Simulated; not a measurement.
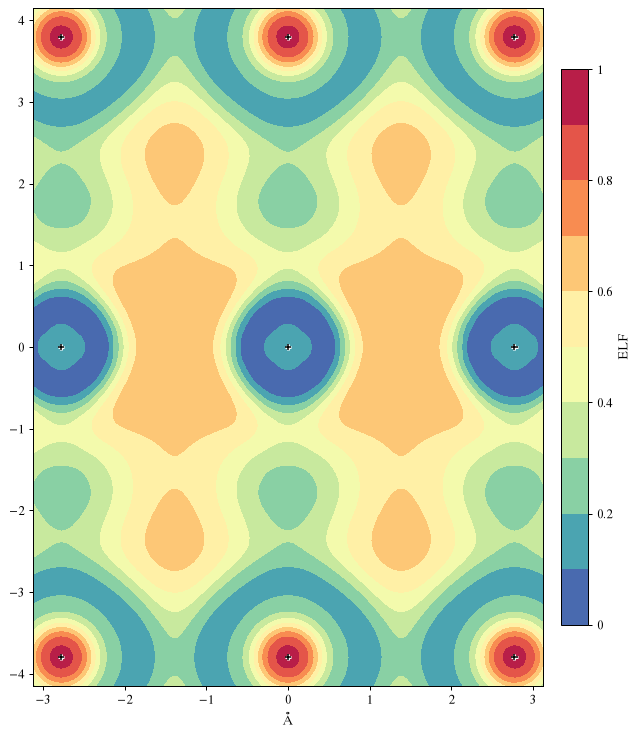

The electron localisation function on a plane through atoms (crosses mark nuclei in the plane).

Computed with DFT r2SCAN, scalar-relativistic, plane waves, PAW.

Candidates:
A. Ta2Si, a = 6.13 Å, b = 6.13 Å, c = 5.01 Å, α = 90.00°, β = 90.00°, γ = 90.00°. Space group I4/mcm; a cell that goes back to a database of computed crystals (as listed there, or changed since), not necessarily the ambient phase; computed pressure about 5 GPa in this cell.
B. SiGe, a = 3.46 Å, b = 3.46 Å, c = 5.82 Å, α = 90.00°, β = 90.00°, γ = 120.00°. Space group P6₃mc; a cell that goes back to a database of computed crystals (as listed there, or changed since), not necessarily the ambient phase; computed pressure about 60 GPa in this cell.
C. Al3Cu, a = 2.77 Å, b = 2.77 Å, c = 7.59 Å, α = 90.00°, β = 90.00°, γ = 90.00°. Space group P4/mmm; a cell that goes back to a database of computed crystals (as listed there, or changed since), not necessarily the ambient phase; computed without spin polarisation.

**Which system is this?**

Candidate C: Al3Cu on the (100) plane of the conventional cell, which holds Al and Cu. Al–Al (2.77 Å): the ELF peaks at about 0.65 between the atoms. Cu–Cu (2.77 Å): the ELF is about 0.30 at the midpoint: no shared electron pair shows on this line.

Run times: 3 timed runs behind this (inputs of 4 to 6 atoms) took 41 s to 4.9 min of wall time each, on one thread of AMD EPYC 9R45 (Zen 5) or Intel Xeon at 2.5 GHz (Skylake/Cascade Lake). Of these: r2SCAN cell relaxation, 41 s. Launch command: `dft run input.yaml --threads 1 --pin off --max-ram 2560MiB --backend cpu --events-out ev --progress --plain --runs-dir out`. The hosts were shared with other jobs. The program was a development build.
